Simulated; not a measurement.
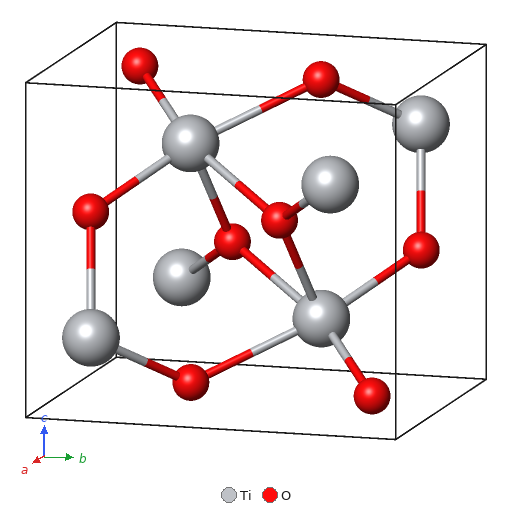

System: TiO₂, space group Pbcn (No. 60). The picture shows the conventional cell.

The cell holds 12 atoms.

Calculation: volume and cell lengths of one structure relaxed by several density functionals; plane waves with PAW datasets, Γ-centred k mesh. All runs: no spin polarisation.

occupations Gaussian; smearing width 0.02 eV.

The space group named is that of the starting cell.

What does the calculation give for the volume by functional? The cases: PBEsol; PBE; PBE+D3(BJ).

PBEsol gives 10.138 Å³/atom, PBE+D3(BJ) 10.275 Å³/atom and PBE 10.471 Å³/atom. The gap on the k mesh, in eV, is 2.660 for PBEsol, 2.619 for PBE and 2.667 for PBE+D3(BJ).

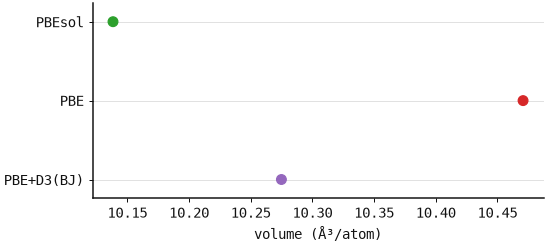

Cost: 3 of the runs behind this (inputs of 12 atoms) took 2.1 to 5.3 min of wall time each, on 2 threads of Intel Xeon at 2.5 GHz (Skylake/Cascade Lake). The hosts were shared, and the program was a development build.
